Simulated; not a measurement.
System: TiAl$_{3}$.

```xyz
16
Lattice="3.8155 0.0000 0.0000 0.0000 3.8155 0.0000 0.0000 0.0000 18.1080" Properties=species:S:1:pos:R:3 pbc="T T T"
Ti    0.0000    0.0000   16.0388
Ti    1.9078    1.9078   11.7617
Ti    0.0000    0.0000    7.4848
Ti    1.9078    1.9078    3.2078
Al    0.0000    0.0000    3.2078
Al    1.9078    1.9078   16.0388
Al    0.0000    0.0000   11.7617
Al    1.9078    1.9078    7.4848
Al    1.9078    0.0000    5.3462
Al    0.0000    1.9078    1.0693
Al    1.9078    0.0000   13.9002
Al    0.0000    1.9078    9.6233
Al    0.0000    1.9078    5.3462
Al    1.9078    0.0000    1.0693
Al    0.0000    1.9078   13.9002
Al    1.9078    0.0000    9.6233
```

Space group P4mm; a cell that goes back to a database of computed crystals (as listed there, or changed since), not necessarily the ambient phase; not relaxed (largest force 1.3 eV/Å); computed pressure about −2 GPa in this cell; computed without spin polarisation.

All numbers below come from DFT PBEsol, scalar-relativistic, plane waves, PAW.

Q: What can the converged valence pseudo-density and electron localisation function tell about the bonding?

A: Ti–Al (2.70 Å): ρ is about 0.24 e/Å³ halfway; the ELF is about 0.40 at the midpoint.

Q: Does the calculation give a band gap?

A: It is metallic or semimetallic at this level of theory: no gap opens.

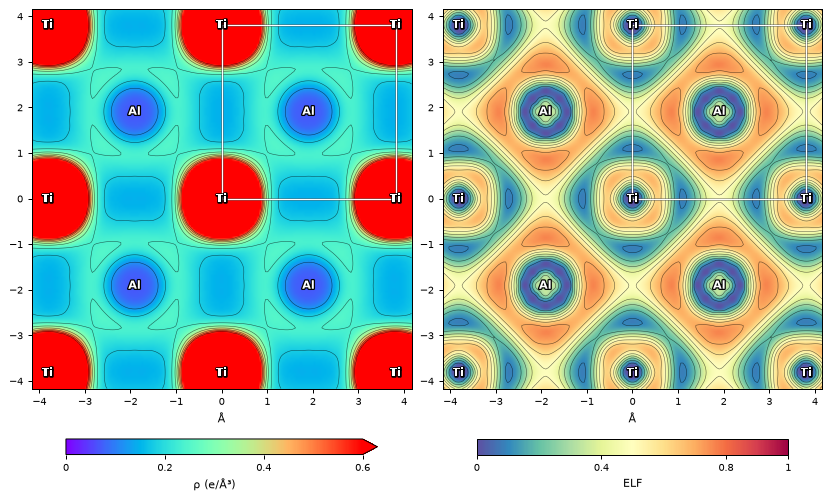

Computed valence pseudo-density and electron localisation function on the (001) plane of the conventional cell, in this order. 

Run time: the PBEsol single point behind this (16 atoms in its input) needed 22 s of wall time on 2 threads of AMD EPYC 9R45 (Zen 5), with a peak memory of 0.97 GiB. The command was `dft run input.yaml --threads 2 --pin off --max-ram 5120MiB --backend cpu --events-out ev --progress --plain --runs-dir out`. The host was shared with other jobs. The program was a development build.
